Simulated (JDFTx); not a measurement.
Run report: W, single-point calculation at one volume of an equation of state

W (Im-3m, 1 atom in the cell), computed with Kohn-Sham DFT of a periodic cell, PBE, PseudoDojo-SR-PBE-0.5-standard, no spin polarisation (JDFTx 1.7.0 (patched build)).

The structure derives from an entry of the Crystallography Open Database. It belongs to a series of runs on one base structure; here: volume scaled by 0.98.

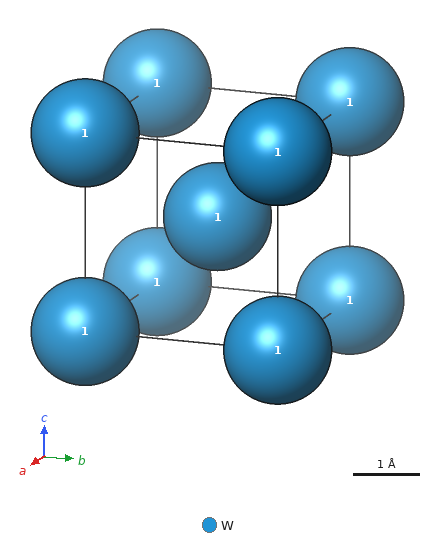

Figure 1. The structure as given in the input (spheres-only view of the cell 2 times as large as that of the calculation, set on its symmetry axes, seen slightly off an axis; atoms are numbered from 1 in the order of the input).

### Input file
```
lattice \
   -2.9701296324     2.9701296324     2.9701296324 \
    2.9701296324    -2.9701296324     2.9701296324 \
    2.9701296324     2.9701296324    -2.9701296324
coords-type Lattice
ion W      0.0000000000     0.0000000000     0.0000000000 1

ion-species pseudo/W.upf
elec-cutoff 37
elec-ex-corr gga-PBE
kpoint-folding 12 12 12
elec-smearing Fermi 0.0018374661
elec-n-bands 13
electronic-SCF nIterations 100 energyDiffThreshold 1e-08
electronic-minimize nIterations 30 energyDiffThreshold 1e-7
forces-output-coords Cartesian

dump-name run.$VAR
dump End Ecomponents EigStats BandEigs Kpoints Forces Stress
```

Hardware: 1 thread of Arm Neoverse V1, 24 GiB of memory available, shared host.

Command:
```bash
jdftx -c 1 -i W.in -o W.out
```

### The program's output
```
*************** JDFTx 1.7.0 (patched build) ***************

Input parsed successfully to the following command list (including defaults):
[... the input with its defaults ...]

---------- Setting up symmetries ----------

Found 48 point-group symmetries of the bravais lattice
Found 48 space-group symmetries with basis
Applied RMS atom displacement 0 bohrs to make symmetries exact.

---------- Initializing the Grid ----------
R =
[     -2.97013      2.97013      2.97013  ]
[      2.97013     -2.97013      2.97013  ]
[      2.97013      2.97013     -2.97013  ]
unit cell volume = 104.806
G =
[ 4.77683e-17    1.05773    1.05773  ]
[    1.05773 4.77683e-17    1.05773  ]
[    1.05773    1.05773 4.77683e-17  ]
Minimum fftbox size, Smin = [  32  32  32  ]
Chosen fftbox size, S = [  32  32  32  ]

---------- Exchange Correlation functional ----------
Initalized PBE GGA exchange.
Initalized PBE GGA correlation.

---------- Setting up pseudopotentials ----------
Width of ionic core gaussian charges (only for fluid interactions / plotting) set to 0

Reading pseudopotential file 'pseudo/W.upf':
  'W' pseudopotential, 'PBE' functional
  Generated using ONCVPSP code by D. R. Hamann
  14 valence electrons, 4 orbitals, 8 projectors, 1001 radial grid points, with lMax = 3
    5S    l: 0   occupation:  2.0   eigenvalue: -2.905892
    5P    l: 1   occupation:  6.0   eigenvalue: -1.587650
    5D    l: 2   occupation:  4.0   eigenvalue: -0.164649
    6S    l: 0   occupation:  2.0   eigenvalue: -0.209951
  Core radius for overlap checks: 2.00 bohrs.

Initialized 1 species with 1 total atoms.

Folded 1 k-points by 12x12x12 to 1728 k-points.

---------- Setting up k-points, bands, fillings ----------
Reduced to 72 k-points under symmetry.
Computing the number of bands and number of electrons
Calculating initial fillings.
nElectrons:  14.000000   nBands: 13   nStates: 72

----- Setting up reduced wavefunction bases (one per k-point) -----
average nbasis = 1126.832 , ideal nbasis = 1126.634

---------- Setting up ewald sum ----------
Optimum gaussian width for ewald sums = 1.854485 bohr.
Real space sum over 2197 unit cells with max indices [  6  6  6  ]
Reciprocal space sum over 2197 terms with max indices [  6  6  6  ]

---------- Allocating electronic variables ----------
Initializing wave functions:  linear combination of atomic orbitals
Note: number of bands (13) exceeds available atomic orbitals (10)
W pseudo-atom occupations:   s ( 2 2 )  p ( 6 )  d ( 4 )
	FillingsUpdate:  mu: +0.859283681  nElectrons: 14.000000
LCAOMinimize: Iter:   0  F: -69.0015562654429999  |grad|_K:  4.572e-04  alpha:  1.000e+00
	FillingsUpdate:  mu: +0.863333423  nElectrons: 14.000000
LCAOMinimize: Iter:   1  F: -69.0024995661450902  |grad|_K:  5.387e-06  alpha:  7.392e-01  linmin:  1.560e-02  cgtest: -5.977e-02
	FillingsUpdate:  mu: +0.863328857  nElectrons: 14.000000
LCAOMinimize: Iter:   2  F: -69.0024997396539845  |grad|_K:  3.286e-07  alpha:  9.871e-01  linmin: -3.108e-03  cgtest:  7.819e-02
LCAOMinimize: Encountered beta<0, resetting CG.
	FillingsUpdate:  mu: +0.863325994  nElectrons: 14.000000
LCAOMinimize: Iter:   3  F: -69.0024997401454669  |grad|_K:  1.928e-08  alpha:  7.479e-01  linmin:  7.586e-04  cgtest: -3.850e-03
LCAOMinimize: Converged (|Delta F|<1.000000e-06 for 2 iters).

-------- Electronic minimization -----------
Will mix electronic density at each iteration.
	FillingsUpdate:  mu: +0.863325994  nElectrons: 14.000000
	FillingsUpdate:  mu: +0.848969946  nElectrons: 14.000000
SCF: Cycle:  0   F: -69.023276851558421   dF: -2.078e-02   |Residual|: 2.470e-02   |deigs|: 1.764e-01
	FillingsUpdate:  mu: +0.846515969  nElectrons: 14.000000
SCF: Cycle:  1   F: -69.023835902301656   dF: -5.591e-04   |Residual|: 1.076e-02   |deigs|: 7.774e-03
	FillingsUpdate:  mu: +0.845169537  nElectrons: 14.000000
SCF: Cycle:  2   F: -69.023902064243387   dF: -6.616e-05   |Residual|: 2.147e-03   |deigs|: 2.839e-03
	FillingsUpdate:  mu: +0.845349795  nElectrons: 14.000000
SCF: Cycle:  3   F: -69.023904035199095   dF: -1.971e-06   |Residual|: 5.486e-04   |deigs|: 5.342e-04
	FillingsUpdate:  mu: +0.845277713  nElectrons: 14.000000
SCF: Cycle:  4   F: -69.023904626954106   dF: -5.918e-07   |Residual|: 1.029e-04   |deigs|: 2.411e-04
	FillingsUpdate:  mu: +0.845270601  nElectrons: 14.000000
SCF: Cycle:  5   F: -69.023904740020527   dF: -1.131e-07   |Residual|: 5.201e-05   |deigs|: 1.724e-04
	FillingsUpdate:  mu: +0.845272733  nElectrons: 14.000000
SCF: Cycle:  6   F: -69.023904781558713   dF: -4.154e-08   |Residual|: 1.705e-05   |deigs|: 7.132e-04
	FillingsUpdate:  mu: +0.845270882  nElectrons: 14.000000
SCF: Cycle:  7   F: -69.023904789147977   dF: -7.589e-09   |Residual|: 3.355e-05   |deigs|: 4.812e-04
	FillingsUpdate:  mu: +0.845271514  nElectrons: 14.000000
SCF: Cycle:  8   F: -69.023904792097184   dF: -2.949e-09   |Residual|: 6.157e-06   |deigs|: 6.686e-04
SCF: Converged (|Delta E|<1.000000e-08 for 2 iters).

Setting wave functions to eigenvectors of Hamiltonian

# Stress tensor in Cartesian coordinates [Eh/a0^3]:
[  -0.00043186            0            0  ]
[            0  -0.00043186            0  ]
[            0            0  -0.00043186  ]

# Ionic positions in lattice coordinates:
ion W   0.000000000000000   0.000000000000000   0.000000000000000 1

# Forces in Cartesian coordinates:
force W  -0.000000000000000  -0.000000000000000   0.000000000000000 1

# Energy components:
   Eewald =      -60.0386047398987230
       EH =        7.8728402737011081
     Eloc =      -40.0555452720285672
      Enl =       12.6072423317207214
      Exc =      -16.5971509171924687
 Exc_core =        6.8282707615153218
       KE =       20.3592295724704755
-------------------------------------
     Etot =      -69.0237179897121109
       TS =        0.0001868023850801
-------------------------------------
        F =      -69.0239047920971842

IonicMinimize: Iter:   0  F: -69.023904792097184  |grad|_K:  0.000e+00
IonicMinimize: Converged (|grad|_K<1.000000e-04).

#--- Lowdin population analysis ---
# oxidation-state W +0.140

Dumping 'run.eigStats' ...
	eMin: -1.877608 at state 0 ( [ +0.000000 +0.000000 +0.000000 ] spin 0 )
	HOMO: +0.845005 at state 28 ( [ +0.083333 +0.166667 -0.166667 ] spin 0 )
	mu  : +0.845272
	LUMO: +0.846691 at state 46 ( [ +0.166667 +0.166667 -0.166667 ] spin 0 )
	eMax: +1.634680 at state 4 ( [ +0.000000 +0.000000 +0.333333 ] spin 0 )
	HOMO-LUMO gap: +0.001686
	Optical gap  : +0.021256 at state 59 ( [ +0.250000 +0.333333 -0.333333 ] spin 0 )
Done!
```

### Key numbers

| quantity | value |
| --- | --- |
| outcome | converged |
| space group (tolerance 0.01 Å) | Im-3m (229) |
| electrons treated | 14 |
| free energy | −1878.2361 eV |
| Fermi energy | 23.001 eV |
| gap on the k-point mesh | none (metallic) |
| pressure | 12.71 GPa |
| largest force (length of the vector) | under 0.001 eV/Å |
| wall time | 29 s |
| peak memory | 0.09 GiB |

### Remarks

Spin–orbit coupling is left out, which matters for W. The cell is under a pressure of 12.7 GPa at this level, so it is not at its volume of zero pressure.
